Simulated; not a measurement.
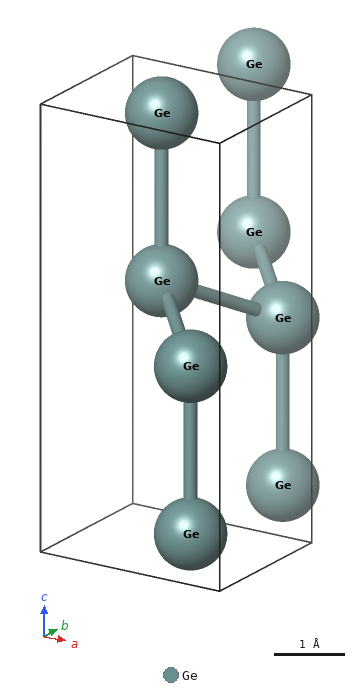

The starting point is crystalline Ge (set up in P6_3/mmc). The picture is a ball-and-stick view of the cell of the calculation, repeated 1 × 2 × 1 with one cell outlined, seen slightly off an axis.

Computed with DFT r2SCAN, scalar-relativistic, plane waves, PAW. (plane-wave cutoff 500 eV; k-point mesh 12 × 12 × 6; occupations gaussian; no spin polarisation) Smearing widths differ between the runs.

The variant: Every germanium atom is replaced by silicon, which gives Si. Cell and atoms are relaxed again (to zero pressure within 0.1 GPa, forces under 0.01 eV/Å).

What does the calculation give for the changed structure?

Answer. The volume per atom goes from 22.82 to 20.16 Å³. The volume changes by −11.6 %, with a = b 3.996 → 3.832 Å (−4.1 %), c 6.603 → 6.343 Å (−3.9 %). The space group stays P6_3/mmc (No. 194).

Drawn alike, the variant:

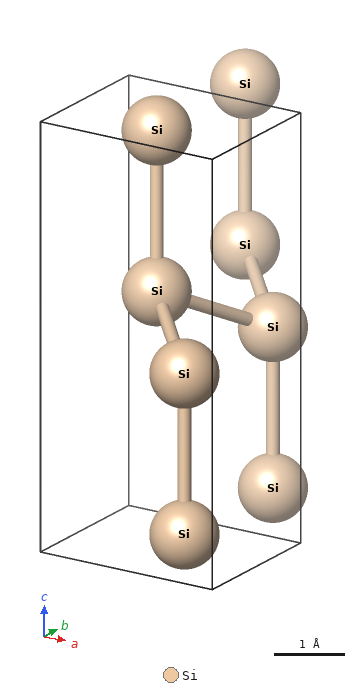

Of two of the runs behind this (r2SCAN cell relaxation; inputs of 4 atoms), the shorter needed 42 s of wall time and the longer 56 s, on one thread of Arm Neoverse V2 or Intel Xeon 6975P-C (Granite Rapids). The hosts were shared with other jobs. The program was a development build.
